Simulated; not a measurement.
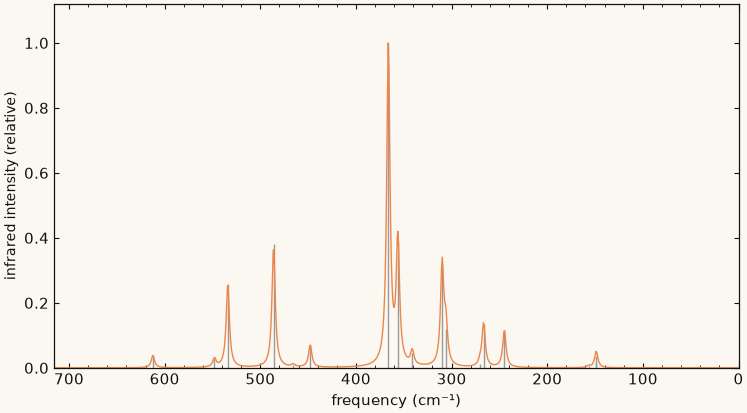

The picture above shows the infrared spectrum of the zone-centre phonons for Zn₂SnO₄, space group Imma (No. 74). Lines are broadened by Lorentzians of 4.1 cm⁻¹ full width; the spectrum is scaled to its strongest line. These are zero-field (TO) frequencies; inactive modes don't show.

The given structure:
```
Zn Sn O
1.0
    -2.99652    3.12134    4.33582
     2.99652   -3.12134    4.33582
     2.99652    3.12134   -4.33582
Zn Sn O
4 2 8
Cartesian
  0.0000 1.5607 1.2305
  2.9965 1.5607 3.1053
  1.4983 -1.5607 2.1679
  1.4983 1.5607 -2.1679
  0.0000 0.0000 4.3358
  2.9965 0.0000 0.0000
  0.0000 0.1079 6.3794
  2.9965 -0.1079 2.0436
  -1.4072 1.5607 4.3441
  1.4072 1.5607 4.3441
  1.5893 1.5607 -0.0082
  4.4038 1.5607 -0.0082
  0.0000 3.2292 2.2922
  2.9965 3.0135 -2.0436
```

How it was computed, with an electronic-structure code: perturbation theory at the zone centre of a relaxed insulator, optical modes (intensities summed over a level), dielectric tensors and Born charges, a negative frequency is imaginary, spin-unpolarised plane waves. Level: PBEsol.

periodic directions 3; potentials PAW; wave cutoff 420 eV; k mesh 4×4×4.

### Which are the strongest infrared lines?

The strongest infrared line is at 366.1 cm⁻¹, followed by 356.1 (39 % of it), 486.1 (38 % of it) and 309.9 (32 % of it).

Limits of the calculation: empty bands loosely converged; response not fully shown to be converged on the k mesh; reference bands not vouched for.

The PBEsol phonon run behind this needed 2.9 min of wall time on one NVIDIA H100 GPU, with 2 threads of AMD EPYC 7R13 (Zen 3). The host was shared with other jobs. The program was a development build.
